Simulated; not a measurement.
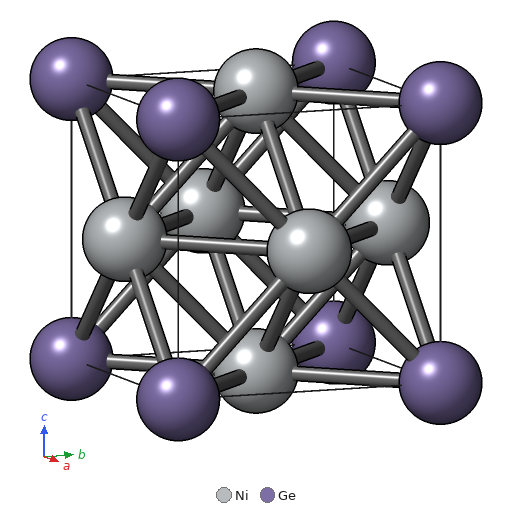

System: Ni₃Ge, space group Pm-3m (No. 221). The picture shows the conventional cell.

The cell holds 4 atoms.

How it was computed, with an electronic-structure code: volume and cell lengths of one structure relaxed by several density functionals; plane waves with PAW datasets, Γ-centred k mesh. All runs: no spin polarisation.

occupations Gaussian; smearing width 0.1 eV.

The space group named is that of the starting cell.

Predict the volume by functional. The cases: PBE; PBE+D3(BJ); LDA.

LDA gives 10.617 Å³/atom, PBE+D3(BJ) 11.052 Å³/atom and PBE 11.451 Å³/atom.

```csv
functional,volume (Å³/atom)
PBE,11.451
PBE+D3(BJ),11.052
LDA,10.617
```

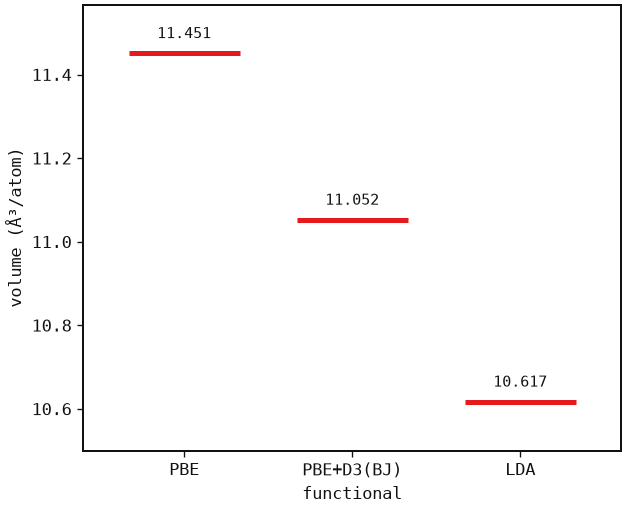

Keep in mind: no spin polarisation, a magnetic state may lie lower.

Run times: 3 of the runs behind this (inputs of 4 atoms) took 36 to 82 s of wall time each, on one thread of Arm Neoverse V1 or Intel Xeon Platinum 8175M (Skylake/Cascade Lake). The hosts were shared with other jobs. The program was a development build.
